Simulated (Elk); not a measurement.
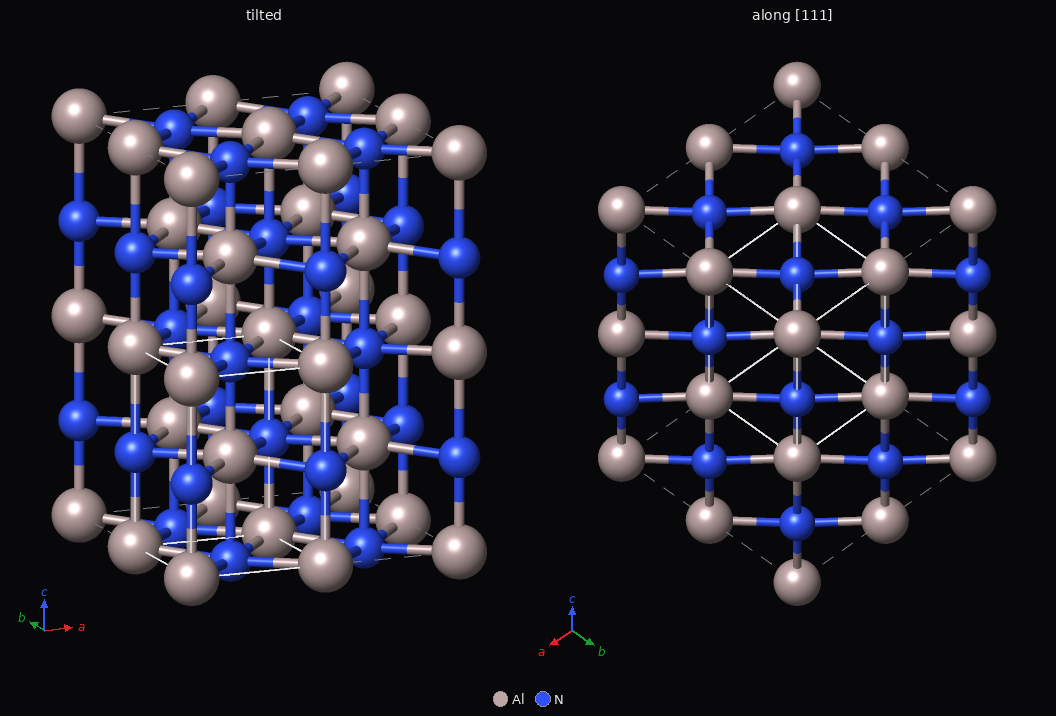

Structure drawing (ball-and-stick), viewed slightly off an axis and along [111]. The structure is repeated 2×2×2 times; solid lines mark one conventional unit cell.

This is AlN. It takes space group I4mm (No. 107) on a body-centred tetragonal lattice. With Z = 2, the cell contains 2 Al, 2 N. Al bonds to six N in a distorted octahedral arrangement. The neighbours of N are six Al in a distorted octahedral arrangement. The bonds build a three-dimensional framework.

Starting structure: a structure as deposited in the Crystallography Open Database. The cell was then strained or its atoms displaced on purpose. A calculation with Elk used it as input.

The Elk run behind this (2 atoms in its input) took 83 s (wall time) on one thread (processor not recorded).
